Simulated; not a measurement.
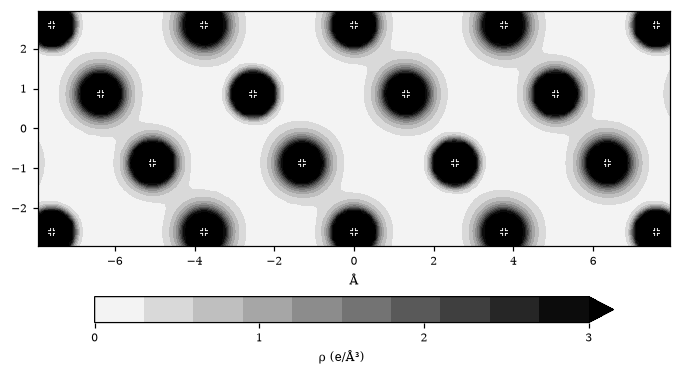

The valence pseudo-density on a plane through atoms (crosses mark nuclei in the plane).

Method: DFT, HSE06, plane waves, PAW.

Candidates:
A. MgZnO$_{2}$, a = 3.00 Å, b = 3.00 Å, c = 15.17 Å, α = 90.00°, β = 90.00°, γ = 120.00°. Space group R-3m; a structure from a database of computed crystals, not necessarily the ambient phase; started from the database structure prototype, which need not be the ambient phase; changed on purpose from its base cell (uniaxial z strain +3.7%); computed pressure about −6 GPa in this cell.
B. ZnSe, a = 5.66 Å, b = 5.66 Å, c = 5.66 Å, α = 90.00°, β = 90.00°, γ = 90.00°. Space group F-43m; started from the zincblende prototype, which need not be the ambient phase.

Which candidate gave the map?

Answer. Candidate A: MgZnO$_{2}$ on the (110) plane of the conventional cell, which holds Mg, Zn and O. Mg–O (2.12 Å): ρ at the midpoint is about 0.32 e/Å³. Zn–O (2.16 Å): the density is about 0.39 e/Å³ at the midpoint.

Run times: of two timed runs behind this (HSE06 single point; inputs of 2 to 4 atoms), the shorter needed 2.4 min of wall time and the longer 2.5 min, on 4 threads of Intel Xeon at 2.5 GHz (Skylake/Cascade Lake). The hosts were shared, so the times are rough. The program was a development build.
